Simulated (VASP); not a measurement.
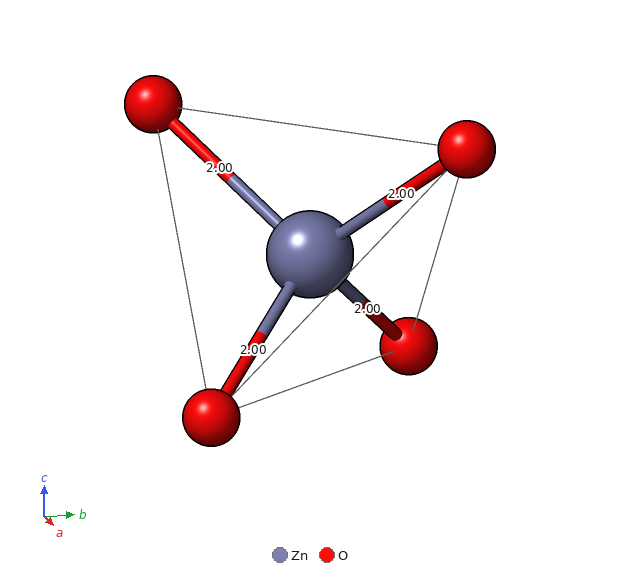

The ZnO4 unit about Zn in ZnO. Source: an entry of the Crystallography Open Database, as set up for an electronic-structure calculation.

ZnO, space group F-43m (No. 216), a = 4.629 Å, b = 4.629 Å, c = 4.629 Å, α = 90.00°, β = 90.00°, γ = 90.00°

```csv
site,Wyckoff,x,y,z
Zn,4a,0.0000,0.0000,0.0000
O,4c,0.2500,0.2500,0.2500
```

**Compute the usual distortion measures of this polyhedron.**

It is closest to the tetrahedron.

```csv
measure,value
mean bond length,2.004 Å
bond-length distortion index (Baur),0.000
effective coordination number (Hoppe),4.00
shape measure against the tetrahedron,0.00
shape measure against the see-saw,9.79
centre off the ligands' centroid by,0.00 Å
polyhedral volume,4.13 Å³
quadratic elongation,1.000
bond-angle variance,0.0 deg²
τ4,1.00
```

Run time: the PBE single point behind this (2 atoms in its input) took 7.5 s of wall time on one MPI rank of Intel Xeon Platinum 8559C (Emerald Rapids). Command: `mpirun -np 1 vasp_std > vasp.out`. The host was shared with other jobs.
